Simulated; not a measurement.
A periodic structure is given below.

```cif
data_structure
_symmetry_space_group_name_H-M 'F m -3 m'
_symmetry_Int_Tables_number 225
_cell_length_a 5.2942
_cell_length_b 5.2942
_cell_length_c 5.2942
_cell_angle_alpha 90.000
_cell_angle_beta 90.000
_cell_angle_gamma 90.000
_cell_volume 148.39
loop_
_atom_site_label
_atom_site_type_symbol
_atom_site_symmetry_multiplicity
_atom_site_Wyckoff_symbol
_atom_site_fract_x
_atom_site_fract_y
_atom_site_fract_z
_atom_site_occupancy
In1 In 4 b 0.50000 0.00000 0.00000 1
As1 As 4 a 0.00000 0.00000 0.00000 1
```

Summarise the structure in words.

The material is InAs. It is face-centred cubic, space group Fm-3m (No. 225). The structure type is rock salt (NaCl type). The cell has 8 atoms, namely 4 In, 4 As. Each In atom has six As in an octahedral arrangement at 2.65 Å around it. Each As atom has six In in an octahedral arrangement at 2.65 Å around it. The bonds build a three-dimensional framework.

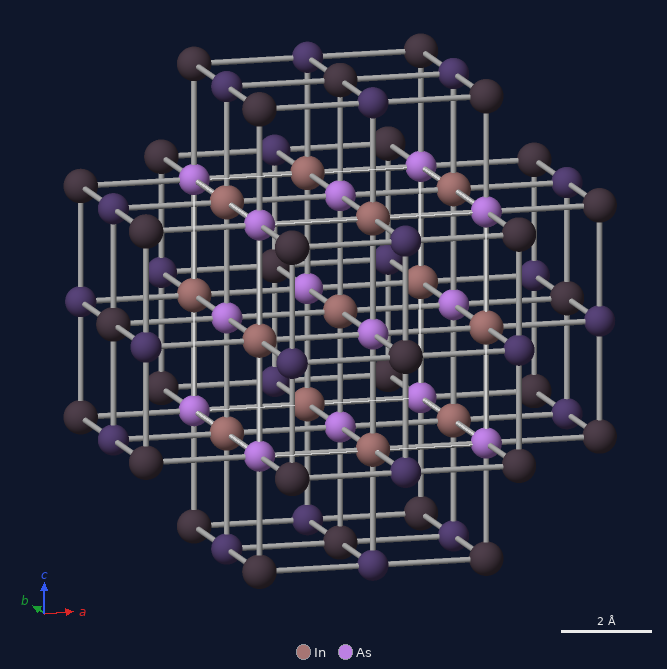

We look at a ball-and-stick model of the crystal slightly off an axis. The frame is the conventional unit cell; atoms at its boundary are shown with their periodic copies. Bonds that leave the box are completed with the atoms at their other ends, in fainter colours.

Starting structure: a structure listed in the Materials Project. The cell was then strained or its atoms displaced on purpose. It was run through an electronic-structure code as a DFT input.

At this level of theory the cell isn't at rest (compressed, at 19 GPa), so its distances can differ from those at equilibrium, the more so the softer the solid.

The LDA single point behind this (2 atoms in its input) took 9 s of wall time on one thread of Arm Neoverse N1. Launch command: `dft run input.yaml --threads 1 --pin off --max-ram 1228MiB --backend cpu --events-out ev --progress --plain --runs-dir out`. The host was shared with other jobs. The program was a development build.
